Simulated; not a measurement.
## Electronic structure of YBRh₃ in real space

```
Y B Rh
1.0
     4.19075    0.00000    0.00000
     0.00000    4.19075    0.00000
     0.00000    0.00000    4.19075
Y B Rh
1 1 3
Direct
  0.00000 0.00000 0.00000
  0.50000 0.50000 0.50000
  0.00000 0.50000 0.50000
  0.50000 0.00000 0.50000
  0.50000 0.50000 0.00000
```

Space group Pm-3m; changed on purpose from its base cell (volume × 1.03); computed pressure about −6 GPa in this cell; computed without spin polarisation.

Method: DFT PBEsol, scalar-relativistic, plane waves, PAW.

The density is the valence pseudo-density of a PAW calculation; it isn't the true density close to the nuclei.

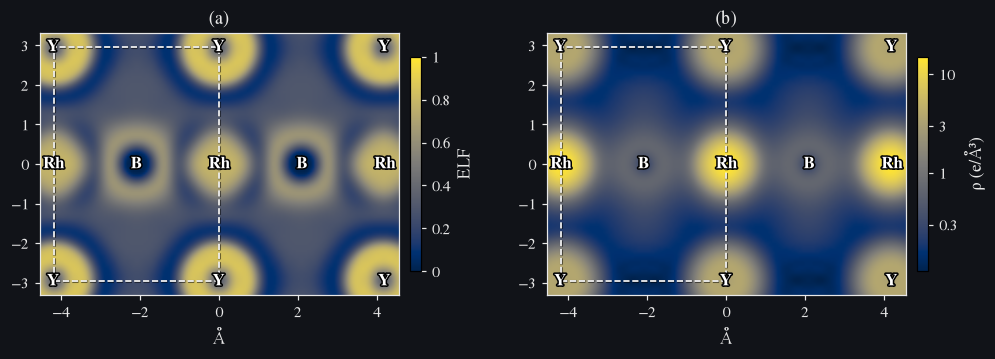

Figure 1. (a) electron localisation function; (b) valence electron density on the (110) plane of the conventional cell.

Question: Describe what can be read from this map.

Answer:
- Atoms in the plane: Y, B and Rh.
- B–Rh (2.10 Å): ρ is about 0.75 e/Å³ halfway, with its minimum of 0.64 e/Å³ about 0.8 Å from B; the ELF peaks at about 0.60 in the valence shell of B, 0.7 Å from its nucleus, and drops to about 0.30 between the two atoms.
- Y–Rh (2.96 Å): ρ at the midpoint is about 0.21 e/Å³; the ELF is about 0.20 at the midpoint: no shared electron pair shows on this line.
- Between the atoms the lowest density in this plane is 0.1 e/Å³.
- The features right at Y and Rh lie inside the PAW spheres, where the map follows smoothed inner orbitals and isn't to be read closely.

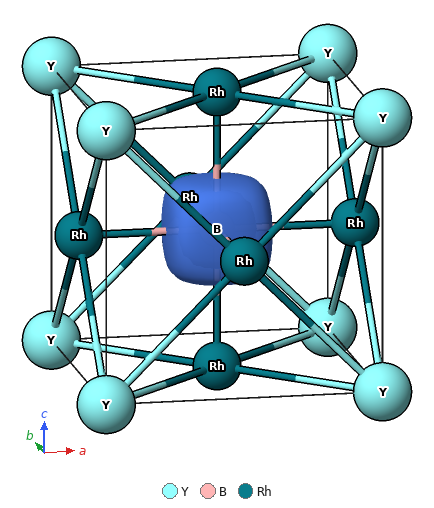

Figure 2. Isosurface of the ELF at 0.55 (blue), seen slightly off an axis. Core shells and regions of very low density are left out. Sticks mark near contacts.

Question: What do the ELF domains correspond to?

Answer: The surface consists of one region wrapped around B (its valence shell), counted in one cell of 5 atoms. Regions shared between cells count once.

Question: Does the calculation make it a metal, or give it a gap?

Answer: It has no gap at the Fermi level at this level of theory.

The PBEsol single point behind this (5 atoms in its input) took 7 s of wall time on one thread of Arm Neoverse V1, with a peak memory of 0.38 GiB. Command: `dft run input.yaml --threads 1 --pin off --max-ram 2560MiB --backend cpu --events-out ev --progress --plain --runs-dir out`. The host was shared, and the program was a development build.
